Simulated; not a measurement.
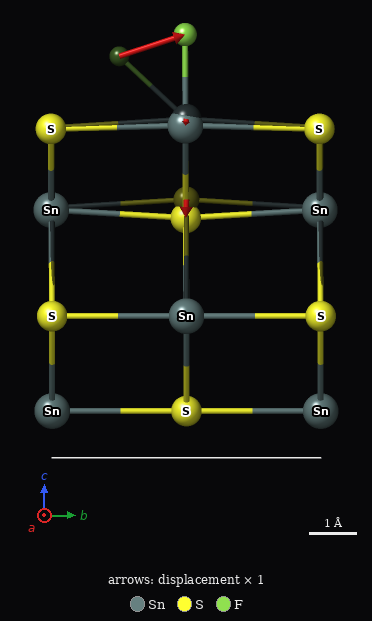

This is a constrained relaxation of a slab of composition Sn4S4F (cut from the Fm-3m phase). The starting structure is drawn faded, the final one solid; red arrows show the displacements, at their true length.

The picture is a ball-and-stick view of the 2 × 1 repeat of the cell, outlined in the plane, without the vacuum, seen along the a axis.

Case: F put at a bridge Sn-S site. The slab is the (1 1 0) face of SnS with F on it. 4 atoms are held fixed.

All numbers below come from DFT PBEsol, scalar-relativistic, plane waves, PAW. Set-up: plane-wave cutoff 420 eV; k-point mesh 7 × 5 × 1; occupations gaussian; smearing width 0.05 eV; collinear spin; dipole correction; atoms relaxed in a fixed cell; force threshold 0.03 eV/Å; at most 70 steps.

### Describe the change and its energy.

Over 9 accepted moves (10 points after the start) the energy falls by 1.382 eV per cell of the calculation. Largest force component left free by the constraints: 2.9 eV/Å at the start, 0.0047 eV/Å at the end. 1 step only repeated the SCF at the same geometry. The atom that moves furthest is the F atom (1.48 Å at 72° to the normal (+c side)). Largest moves by element: F 1.48 Å, S 0.39 Å, Sn 0.14 Å. The cell doesn't change. Among the contacts that change: F–S 2.094 → 3.507 Å, S–Sn 3.214 → 2.920 Å, S–Sn 2.661 → 2.831 Å, S–Sn 3.079 → 3.045 Å. Among the angles between lasting bonds that change: S–Sn–F 140.6° → 91.5°, S–Sn–F 116.2° → 134.2°, Sn–S–Sn 99.4° → 91.6°. The program noted that the starting moments weren't kept.

Limits of the set-up: the periodic images lie only 4.1 Å apart, so the values are limited by the cell's size.

Timing: the PBEsol relaxation behind this (9 atoms in its input) needed 6.6 min (wall time) on 2 threads of AMD EPYC 9R45 (Zen 5), with a peak memory of 1.2 GiB. Command: `dft run input.yaml --threads 2 --pin off --max-ram 5120MiB --backend cpu --events-out ev --progress --plain --runs-dir out`. The host was shared with other jobs. The program was a development build.
